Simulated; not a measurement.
# Calculations on AgB₂

### Relaxation

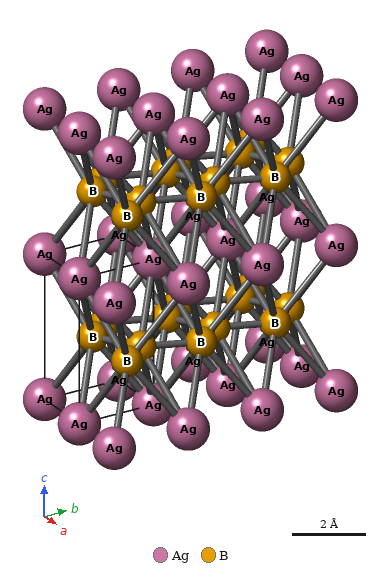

A crystal of AgB2 (set up in P6/mmm), before the relaxation. Style: ball-and-stick. Shown: the cell of the calculation, repeated 2 × 3 × 2 with one cell outlined, slightly off an axis.

Case: volume × 1.03, shape and atoms relaxed.

Theory: DFT PBE, scalar-relativistic, plane waves, PAW.

The input:
```yaml
crystal:
  lattice:
    - [3.0522904966, 0.0, 0.0]
    - [-1.5261452483, 2.6433611098, 0.0]
    - [0.0, 0.0, 4.0974411161]
  atoms:
    - { symbol: Ag, position: [0.0, 0.0, 0.0] }
    - { symbol: B, position: [0.3333333333, 0.6666666667, 0.5] }
    - { symbol: B, position: [0.6666666667, 0.3333333333, 0.5] }
basis:
  ecutwfc: 420
kpoints:
  mp_grid: { grid: [18, 18, 10] }
hamiltonian:
  xc: pbe
scf:
  occupations: { method: gaussian, width: 0.1 }
output:
  forces: true
  stress: true
  eigenvalues: true
relax:
  adjacent_minimum: "off"
  f_tol: 0.01
  max_steps: 30
  cell: { stress_tol: 0.1, fix: [volume] }
```

Launched with:
```bash
dft run input.yaml --threads 1 --pin off --max-ram 2560MiB --backend cpu --events-out ev --progress --plain --runs-dir out
```

**Predict the outcome.**

After 2 accepted moves (3 points after the start) the energy has fallen by 0.5 meV per atom. All forces vanish by symmetry, so only the cell relaxes. Pressure: −4.28 GPa at the start and −3.84 GPa at the end. At 1 point the geometry stayed and the basis and grid were re-selected for the new cell (energy shift of less than 0.05 meV per atom at most each time). No atom moves by more than 0.005 Å relative to the cell. The drawn cell changes at constant volume: a = b 3.052 → 3.042 Å (−0.3 %), c 4.097 → 4.126 Å (+0.7 %). Some distances before and after: Ag1–B2 2.702 → 2.709 Å, B2–B3 1.762 → 1.756 Å. The space group stays P6/mmm (No. 191). Cost: 67 s on 1 thread of Intel(R) Xeon(R) Processor @ 2.50GHz (Skylake/Cascade Lake), with other jobs on the host, peak memory 0.43 GiB.

History of the run:

| step | E − E(0), meV/atom | pressure, GPa | note |
| --- | --- | --- | --- |
| 0 | 0.00 | -4.28 |  |
| 1 | -0.43 | -3.95 |  |
| 2 | -0.46 | -3.84 |  |
| 3 | -0.46 | -3.84 | same geometry, new basis |

### Relaxation

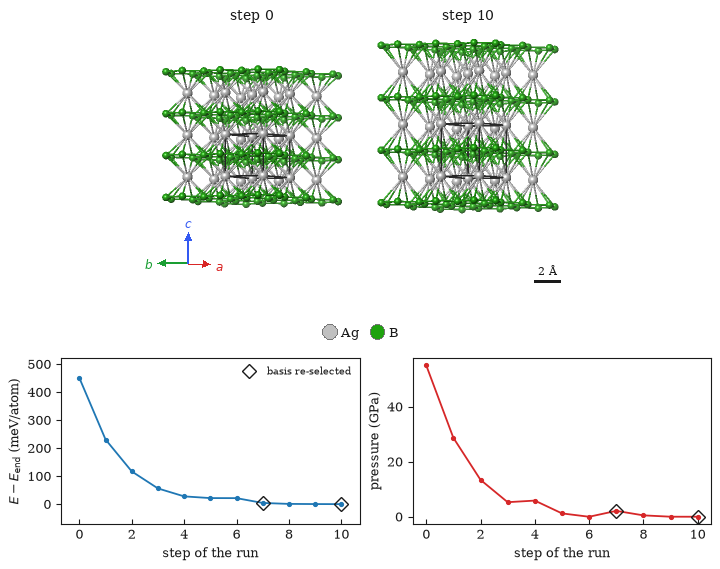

First and last geometry of a relaxation of crystalline AgB$_{2}$ (set up in P6/mmm) (coarse preliminary run), with the history of the run. A ball-and-stick model of the cell of the calculation, repeated 2 × 2 × 2 with one cell outlined, seen from a free direction.

Computed with DFT PBE, scalar-relativistic, plane waves, PAW.

Input
```yaml
crystal:
  lattice:
    - [3.0000016405, 0.0, 0.0]
    - [-1.5000008203, 2.5980776321, 0.0]
    - [0.0, 0.0, 3.24]
  atoms:
    - { symbol: Ag, position: [0.0, 0.0, 0.0] }
    - { symbol: B, position: [0.3333333333, 0.6666666667, 0.5] }
    - { symbol: B, position: [0.6666666667, 0.3333333333, 0.5] }
basis:
  ecutwfc: 420
kpoints:
  mp_grid: { grid: [6, 6, 6] }
hamiltonian:
  xc: pbe
scf:
  occupations: { method: gaussian, width: 0.1 }
output:
  forces: true
  stress: true
  eigenvalues: true
relax:
  adjacent_minimum: "off"
  f_tol: 0.05
  max_steps: 80
  cell: { stress_tol: 0.5 }
```

Launched with:
```bash
dft run input.yaml --threads 1 --pin off --max-ram 2560MiB --backend cpu --events-out ev --progress --plain --runs-dir out
```

What do the curves and the structures tell?

It converged. The energy falls by 451 meV per atom in 8 accepted moves (10 points after the start). All forces vanish by symmetry, so only the cell relaxes. Pressure: 55.02 GPa at the start and −0.01 GPa at the end. At 2 points the geometry stayed and the basis and grid were re-selected for the new cell (energy shift of 17.2 meV per atom at most each time). No atom moves by more than 0.005 Å relative to the cell. The drawn cell changes as follows: a = b 3.000 → 3.023 Å (+0.8 %), c 3.240 → 4.059 Å (+25.3 %); the volume changes by +27.2 %. Near-neighbour distances that change, for instance: Ag1–B2 2.372 → 2.677 Å, B2–B3 1.732 → 1.745 Å. The space group stays P6/mmm (No. 191).

### A change

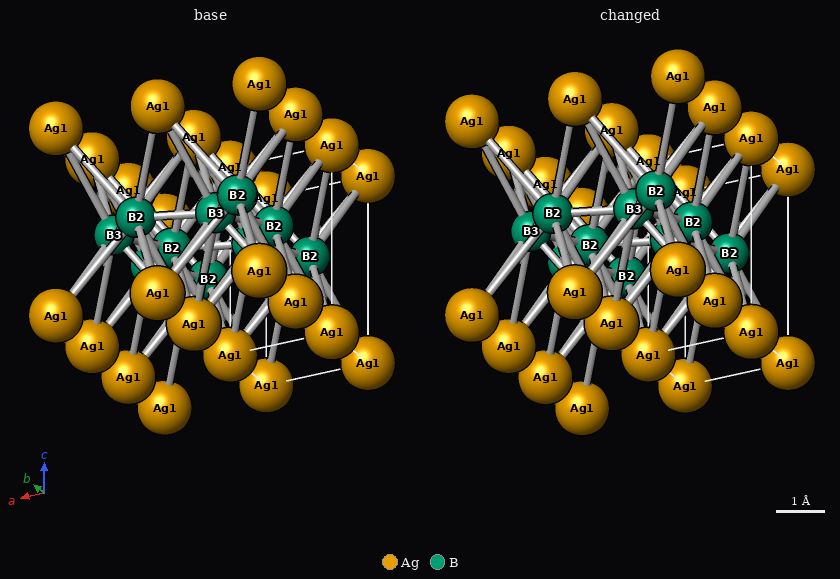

Left: a crystal of AgB2 (set up in P6/mmm). Right: the same structure after one change, at the same scale. The picture is a ball-and-stick view of the cell of the calculation, repeated 2 × 3 × 1 with one cell outlined, seen from a free direction.

Theory: DFT PBE, scalar-relativistic, plane waves, PAW. (plane-wave cutoff 420 eV; k-point mesh 18 × 18 × 10; occupations gaussian; smearing width 0.1 eV; no spin polarisation)

What was changed?

Answer. The volume is changed by +6.0 %. The cell's shape and the atoms are relaxed at that volume.

How do the computed properties respond?

Answer. The energy rises by 15.1 meV per atom. The pressure goes from 0.0 to −7.0 GPa. The volume changes by +6.0 %, with a = b 3.022 → 3.060 Å (+1.3 %), c 4.057 → 4.195 Å (+3.4 %). No atom moves by more than 0.005 Å relative to the cell. Near-neighbour distances before and after: Ag–B 2.676 → 2.742 Å, B–B 1.745 → 1.767 Å. The space group stays P6/mmm (No. 191).
